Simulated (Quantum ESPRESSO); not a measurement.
# Relaxation of cell and atoms of SnTe (part 1 of 4)

SnTe (Fm-3m, 2 atoms in the cell), computed with Kohn-Sham DFT of a periodic cell, PBE, SSSP 1.3 efficiency PBE, no spin polarisation (Quantum ESPRESSO 7.5).

The structure derives from an entry of the Crystallography Open Database.

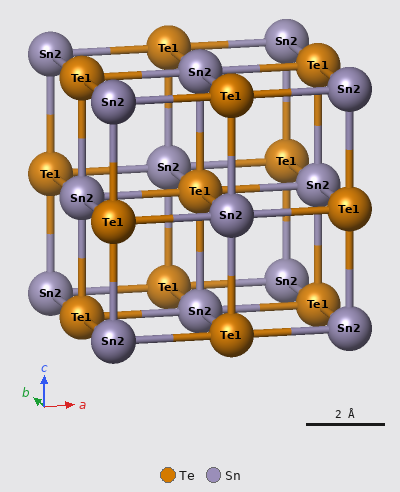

Fig. 1: The input geometry (ball-and-stick view of the cell 4 times as large as that of the calculation, set on its symmetry axes, seen slightly off an axis; atoms are numbered from 1 in the order of the input). An atom can appear more than once, as a periodic image.

## Summary

- outcome: converged
- space group (tolerance 0.01 Å): Fm-3m (225)
- electrons treated: 20
- free energy: −2581.3823 eV
- Fermi energy: 11.599 eV
- gap on the k-point mesh: 0.14 eV
- pressure: 20.01 GPa
- final volume: 50.05 Å³
- largest force (length of the vector) at the end: under 0.001 eV/Å
- final cell: a = 4.137 Å, b = 4.137 Å, c = 4.137 Å, α = 60.00°, β = 60.00°, γ = 60.00°
- hardware: 1 thread of Arm Neoverse V2, 24 GiB of memory available, shared host
- wall time: 2.5 min
- peak memory: 0.38 GiB

The cell is under a pressure of 20 GPa at this level, so it is not at its volume of zero pressure.

## Input
```
&CONTROL
  calculation = 'vc-relax'
  prefix = 'pwscf'
  outdir = './tmp'
  pseudo_dir = './pseudo'
  tprnfor = .true.
  tstress = .true.
  disk_io = 'low'
  nstep = 40
  forc_conv_thr = 0.0004
  etot_conv_thr = 1d-05
/
&SYSTEM
  ibrav = 0
  nat = 2
  ntyp = 2
  ecutwfc = 69
  ecutrho = 552
  nbnd = 16
  occupations = 'smearing'
  smearing = 'fd'
  degauss = 0.00367493
/
&ELECTRONS
  conv_thr = 4d-10
  electron_maxstep = 120
  mixing_beta = 0.5
/
&IONS
  ion_dynamics = 'bfgs'
/
&CELL
  cell_dynamics = 'bfgs'
  press = 200
  press_conv_thr = 0.3
/
ATOMIC_SPECIES
Te   127.6000 Te_pbe_v1.uspp.F.UPF
Sn   118.7100 Sn_pbe_v1.uspp.F.UPF
CELL_PARAMETERS bohr
   0.0000000000    5.9542435598    5.9542435598
   5.9542435598    0.0000000000    5.9542435598
   5.9542435598    5.9542435598    0.0000000000
ATOMIC_POSITIONS bohr
Te     5.9542435598    5.9542435598    5.9542435598
Sn     0.0000000000    0.0000000000    0.0000000000
K_POINTS automatic
7 7 7 0 0 0
```

Command:
```bash
OMP_NUM_THREADS=1 pw.x -in pw.in > pw.out
```

## Output
```
This program is part of the open-source Quantum ESPRESSO suite
     for quantum simulation of materials; please cite
         "P. Giannozzi et al., J. Phys.:Condens. Matter 21 395502 (2009);
         "P. Giannozzi et al., J. Phys.:Condens. Matter 29 465901 (2017);
         "P. Giannozzi et al., J. Chem. Phys. 152 154105 (2020);
          URL
     in publications or presentations arising from this work. More details at

     Message from routine setup:
     using ibrav=0 with symmetry is DISCOURAGED, use correct ibrav instead

     G-vector sticks info
     --------------------
     sticks:   dense  smooth     PW     G-vecs:    dense   smooth      PW
     Sum        2713    1345    385                92769    32647    5065

     Using Slab Decomposition

     bravais-lattice index     =            0
     lattice parameter (alat)  =       8.4206  a.u.
     unit-cell volume          =     422.1918 (a.u.)^3
     number of atoms/cell      =            2
     number of atomic types    =            2
     number of electrons       =        20.00
     number of Kohn-Sham states=           16
     kinetic-energy cutoff     =      69.0000  Ry
     charge density cutoff     =     552.0000  Ry
     scf convergence threshold =      4.0E-10
     mixing beta               =       0.5000
     number of iterations used =            8  plain     mixing
     energy convergence thresh.=      1.0E-05
     force convergence thresh. =      4.0E-04
     press convergence thresh. =      3.0E-01
     Exchange-correlation= SLA  PW   PBE  PBE
                           (   1   4   3   4   0   0   0)
     nstep                     =           40

     celldm(1)=   8.420572  celldm(2)=   0.000000  celldm(3)=   0.000000
     celldm(4)=   0.000000  celldm(5)=   0.000000  celldm(6)=   0.000000

     crystal axes: (cart. coord. in units of alat)
               a(1) = (   0.000000   0.707107   0.707107 )
               a(2) = (   0.707107   0.000000   0.707107 )
               a(3) = (   0.707107   0.707107   0.000000 )

     reciprocal axes: (cart. coord. in units 2 pi/alat)
               b(1) = ( -0.707107  0.707107  0.707107 )
               b(2) = (  0.707107 -0.707107  0.707107 )
               b(3) = (  0.707107  0.707107 -0.707107 )

     PseudoPot. # 1 for Te read from file:
     Te_pbe_v1.uspp.F.UPF
     Pseudo is Ultrasoft + core correction, Zval =  6.0
     Generated by new atomic code, or converted to UPF format
     Using radial grid of  891 points,  5 beta functions with:
                l(1) =   0
                l(2) =   0
                l(3) =   1
                l(4) =   1
                l(5) =   2
     Q(r) pseudized with  6 coefficients,  rinner =    1.800   1.800   1.800
                                                       1.800   1.800

     PseudoPot. # 2 for Sn read from file:
     Sn_pbe_v1.uspp.F.UPF
     Pseudo is Ultrasoft + core correction, Zval = 14.0
     Generated by new atomic code, or converted to UPF format
     Using radial grid of  891 points,  6 beta functions with:
                l(1) =   0
                l(2) =   0
                l(3) =   1
                l(4) =   1
                l(5) =   2
                l(6) =   2
     Q(r) pseudized with  6 coefficients,  rinner =    1.200   1.200   1.200
                                                       1.200   1.200

     atomic species   valence    mass     pseudopotential
     Te                6.00   127.60000     Te( 1.00)
     Sn               14.00   118.71000     Sn( 1.00)

     48 Sym. Ops., with inversion, found

   Cartesian axes

     site n.     atom                  positions (alat units)
         1        Te     tau(   1) = (   0.7071068   0.7071068   0.7071068  )
         2        Sn     tau(   2) = (   0.0000000   0.0000000   0.0000000  )

     number of k points=    20  Fermi-Dirac smearing, width (Ry)=  0.0037
                       cart. coord. in units 2pi/alat
        k(    1) = (   0.0000000   0.0000000   0.0000000), wk =   0.0058309
        k(    2) = (   0.1010153   0.1010153  -0.1010153), wk =   0.0466472
        k(    3) = (   0.2020305   0.2020305  -0.2020305), wk =   0.0466472
        k(    4) = (   0.3030458   0.3030458  -0.3030458), wk =   0.0466472
        k(    5) = (   0.2020305  -0.0000000   0.0000000), wk =   0.0349854
        k(    6) = (   0.3030458   0.1010153  -0.1010153), wk =   0.1399417
        k(    7) = (   0.4040610   0.2020305  -0.2020305), wk =   0.1399417
        k(    8) = (  -0.2020305  -0.4040610   0.4040610), wk =   0.1399417
        k(    9) = (  -0.1010153  -0.3030458   0.3030458), wk =   0.1399417
        k(   10) = (  -0.0000000  -0.2020305   0.2020305), wk =   0.0699708
        k(   11) = (   0.4040610  -0.0000000   0.0000000), wk =   0.0349854
        k(   12) = (   0.5050763   0.1010153  -0.1010153), wk =   0.1399417
        k(   13) = (  -0.1010153  -0.5050763   0.5050763), wk =   0.1399417
        k(   14) = (   0.0000000  -0.4040610   0.4040610), wk =   0.0699708
        k(   15) = (   0.6060915  -0.0000000   0.0000000), wk =   0.0349854
        k(   16) = (  -0.0000000  -0.6060915   0.6060915), wk =   0.0699708
        k(   17) = (   0.4040610   0.2020305   0.0000000), wk =   0.1399417
        k(   18) = (  -0.2020305  -0.4040610   0.6060915), wk =   0.2798834
        k(   19) = (  -0.1010153  -0.5050763   0.7071068), wk =   0.1399417
        k(   20) = (   0.0000000  -0.4040610   0.6060915), wk =   0.1399417

     Dense  grid:    92769 G-vectors     FFT dimensions: (  64,  64,  64)

     Smooth grid:    32647 G-vectors     FFT dimensions: (  45,  45,  45)

     Initial potential from superposition of free atoms

     starting charge      18.9997, renormalised to      20.0000
     Starting wfcs are   13 randomized atomic wfcs +    3 random wfcs

     Self-consistent Calculation

     iteration #  1     ecut=    69.00 Ry     beta= 0.50
     Davidson diagonalization with overlap
     ethr =  1.00E-02,  avg # of iterations =  7.5

     total energy              =    -189.61083260 Ry
     estimated scf accuracy    <       0.65058742 Ry

     iteration #  2     ecut=    69.00 Ry     beta= 0.50
     Davidson diagonalization with overlap
     ethr =  3.25E-03,  avg # of iterations =  2.0

     total energy              =    -189.77797816 Ry
     estimated scf accuracy    <       0.02798703 Ry

     iteration #  3     ecut=    69.00 Ry     beta= 0.50
     Davidson diagonalization with overlap
     ethr =  1.40E-04,  avg # of iterations =  3.6

     total energy              =    -189.78244663 Ry
     estimated scf accuracy    <       0.00150008 Ry

     iteration #  4     ecut=    69.00 Ry     beta= 0.50
     Davidson diagonalization with overlap
     ethr =  7.50E-06,  avg # of iterations =  5.0

     total energy              =    -189.78254366 Ry
     estimated scf accuracy    <       0.00020470 Ry

     iteration #  5     ecut=    69.00 Ry     beta= 0.50
     Davidson diagonalization with overlap
     ethr =  1.02E-06,  avg # of iterations =  2.5

     total energy              =    -189.78257387 Ry
     estimated scf accuracy    <       0.00000402 Ry

     iteration #  6     ecut=    69.00 Ry     beta= 0.50
     Davidson diagonalization with overlap
     ethr =  2.01E-08,  avg # of iterations =  3.7

     total energy              =    -189.78257688 Ry
     estimated scf accuracy    <       0.00000006 Ry

     iteration #  7     ecut=    69.00 Ry     beta= 0.50
     Davidson diagonalization with overlap
     ethr =  3.03E-10,  avg # of iterations =  3.5

     total energy              =    -189.78257714 Ry
     estimated scf accuracy    <          4.4E-09 Ry

     iteration #  8     ecut=    69.00 Ry     beta= 0.50
     Davidson diagonalization with overlap
     ethr =  2.19E-11,  avg # of iterations =  1.9

     End of self-consistent calculation

          k = 0.0000 0.0000 0.0000 (  4015 PWs)   bands (ev):

   -13.6996 -13.6996 -13.6941 -13.6941 -13.6941  -4.5924   3.5334   6.0823
     6.0823   6.0823  11.6706  11.6706  11.6706  12.9274  12.9274  12.9274

          k = 0.1010 0.1010-0.1010 (  4065 PWs)   bands (ev):

   -13.7003 -13.7003 -13.6937 -13.6929 -13.6929  -4.4216   2.6552   6.1097
     6.1097   6.6804  10.7676  10.7676  10.8293  12.9693  13.3669  13.3669

          k = 0.2020 0.2020-0.2020 (  4071 PWs)   bands (ev):

   -13.7023 -13.7023 -13.6930 -13.6898 -13.6898  -3.9539   1.1877   6.2165
     6.2165   7.4200   9.4910   9.4910   9.6060  13.7047  14.5637  14.5638

          k = 0.3030 0.3030-0.3030 (  4098 PWs)   bands (ev):

   -13.7040 -13.7040 -13.6925 -13.6872 -13.6872  -3.4181   0.0664   6.3764
     6.3764   7.9703   8.6525   8.6644   8.6644  15.3848  16.3776  16.3776

          k = 0.2020-0.0000 0.0000 (  4072 PWs)   bands (ev):

   -13.7022 -13.6988 -13.6948 -13.6921 -13.6921  -4.3654   2.6190   5.6970
     5.6970   7.3715   9.3598  11.7472  11.7472  12.0116  14.0894  14.0895

          k = 0.3030 0.1010-0.1010 (  4075 PWs)   bands (ev):

   -13.7047 -13.6993 -13.6945 -13.6900 -13.6893  -3.9978   1.6291   5.4950
     5.6281   7.0505   9.3031  11.1008  11.1422  12.1503  15.1013  15.2951

          k = 0.4041 0.2020-0.2020 (  4074 PWs)   bands (ev):

   -13.7063 -13.7014 -13.6928 -13.6883 -13.6867  -3.4662   0.4859   5.4661
     5.6023   6.5924   9.6552  10.0043  10.5580  13.2404  16.6477  17.0341

          k =-0.2020-0.4041 0.4041 (  4089 PWs)   bands (ev):

   -13.7057 -13.7030 -13.6916 -13.6877 -13.6867  -3.2393   0.0680   4.9969
     6.0128   7.0130   9.1498   9.2480  10.8738  15.0373  15.7676  16.2448

          k =-0.1010-0.3030 0.3030 (  4082 PWs)   bands (ev):

   -13.7033 -13.7032 -13.6922 -13.6892 -13.6882  -3.6420   0.7619   4.8614
     6.5010   7.7905   8.7400   8.8089  11.4758  13.8123  14.4842  17.1105

          k =-0.0000-0.2020 0.2020 (  4087 PWs)   bands (ev):

   -13.7020 -13.7008 -13.6934 -13.6919 -13.6904  -4.1508   1.8610   5.2758
     6.5142   7.5649   9.3800   9.4266  11.6664  13.1406  13.4910  15.0605

          k = 0.4041-0.0000 0.0000 (  4072 PWs)   bands (ev):

   -13.7090 -13.6967 -13.6964 -13.6875 -13.6875  -3.7589   1.6944   4.9987
     4.9987   5.4683  10.9666  10.9981  12.3362  12.3362  16.0351  16.6512

          k = 0.5051 0.1010-0.1010 (  4082 PWs)   bands (ev):

   -13.7115 -13.6972 -13.6959 -13.6860 -13.6853  -3.3424   1.1273   4.1538
     4.8807   5.2069  11.0613  11.8530  11.9694  12.5445  17.5997  17.7356

          k =-0.1010-0.5051 0.5051 (  4093 PWs)   bands (ev):

   -13.7104 -13.6994 -13.6930 -13.6869 -13.6853  -3.0489   0.5432   3.5352
     5.1734   5.7942  10.7262  10.9152  12.8297  13.0440  16.1765  16.7421

          k = 0.0000-0.4041 0.4041 (  4089 PWs)   bands (ev):

   -13.7068 -13.7018 -13.6897 -13.6896 -13.6872  -3.2171   0.4796   3.7559
     5.8278   6.6781   9.5757   9.9503  12.7194  14.8482  15.0176  15.1880

          k = 0.6061-0.0000 0.0000 (  4092 PWs)   bands (ev):

   -13.7156 -13.6977 -13.6951 -13.6838 -13.6838  -3.1236   1.5780   3.1332
     4.5422   4.5422  10.4147  13.0757  13.0757  13.9683  17.0290  18.4163

          k =-0.0000-0.6061 0.6061 (  4105 PWs)   bands (ev):

   -13.7150 -13.6965 -13.6962 -13.6842 -13.6837  -2.9873   1.3000   2.7713
     4.6433   4.8973  10.8602  12.3401  12.6731  14.3028  17.6152  18.0085

          k = 0.4041 0.2020 0.0000 (  4086 PWs)   bands (ev):

   -13.7073 -13.6995 -13.6941 -13.6877 -13.6877  -3.5925   1.0552   4.5373
     5.4573   6.5739   9.8260  10.6298  11.7237  12.8698  15.8988  16.6747

          k =-0.2020-0.4041 0.6061 (  4087 PWs)   bands (ev):

   -13.7083 -13.7008 -13.6918 -13.6886 -13.6856  -3.1644   0.4626   4.1750
     4.6603   7.1618   8.9419  11.4471  12.2018  13.5120  15.3688  17.1903

          k =-0.1010-0.5051 0.7071 (  4089 PWs)   bands (ev):

   -13.7128 -13.6976 -13.6951 -13.6862 -13.6838  -3.0483   1.0117   3.3167
     4.0651   5.9919  10.6941  11.3852  13.4306  13.4682  16.2238  18.0030

          k = 0.0000-0.4041 0.6061 (  4088 PWs)   bands (ev):

   -13.7109 -13.6994 -13.6919 -13.6890 -13.6838  -2.9596   0.7252   3.2670
     3.9842   6.9857   9.4023  12.3223  13.2428  13.5634  14.8044  18.2734

     the Fermi energy is     8.2839 ev

!    total energy              =    -189.78257721 Ry
     estimated scf accuracy    <          7.8E-11 Ry
     smearing contrib. (-TS)   =      -0.00000576 Ry
     internal energy E=F+TS    =    -189.78257145 Ry

     The total energy is F=E-TS. E is the sum of the following terms:
     one-electron contribution =     -70.25469286 Ry
     hartree contribution      =      47.17270154 Ry
     xc contribution           =     -62.00523862 Ry
     ewald contribution        =    -104.69534151 Ry

     convergence has been achieved in   8 iterations

     Forces acting on atoms (cartesian axes, Ry/au):

     atom    1 type  1   force =     0.00000000    0.00000000   -0.00000000
     atom    2 type  2   force =    -0.00000000   -0.00000000    0.00000000

     Total force =     0.000000     Total SCF correction =     0.000000

     Computing stress (Cartesian axis) and pressure

          total   stress  (Ry/bohr**3)                   (kbar)     P=       20.69
   0.00014065   0.00000000   0.00000000           20.69        0.00        0.00
   0.00000000   0.00014065   0.00000000            0.00       20.69        0.00
   0.00000000   0.00000000   0.00014065            0.00        0.00       20.69

     BFGS Geometry Optimization
     Energy error            =      5.0E-02 Ry
     Gradient error          =      5.8E-33 Ry/Bohr
     Cell gradient error     =      1.8E+02 kbar

     number of scf cycles    =   1
     number of bfgs steps    =   0

     enthalpy           new  =    -189.2085769224 Ry

     new trust radius        =       0.1252273643 bohr
     new conv_thr            =       0.0000000004 Ry

     new unit-cell volume =    384.75971 a.u.^3 (    57.01551 Ang^3 )
     density =      7.17362 g/cm^3

CELL_PARAMETERS (bohr)
   0.000000000   5.772800254   5.772800254
   5.772800254   0.000000000   5.772800254
   5.772800254   5.772800254  -0.000000000

ATOMIC_POSITIONS (bohr)
Te               5.7728002545        5.7728002545        5.7728002545
Sn              -0.0000000000       -0.0000000000        0.0000000000

     NEW-OLD atomic charge density approx. for the potential
     New effective cutoffs (rho, wfc):  586.10   73.38

     Self-consistent Calculation

     iteration #  1     ecut=    69.00 Ry     beta= 0.50
     Davidson diagonalization with overlap
     ethr =  1.00E-06,  avg # of iterations =  7.6

     total energy              =    -189.76957206 Ry
     estimated scf accuracy    <       0.00004694 Ry

     iteration #  2     ecut=    69.00 Ry     beta= 0.50
     Davidson diagonalization with overlap
     ethr =  2.35E-07,  avg # of iterations =  2.1

     total energy              =    -189.77049410 Ry
     estimated scf accuracy    <       0.00000865 Ry
```
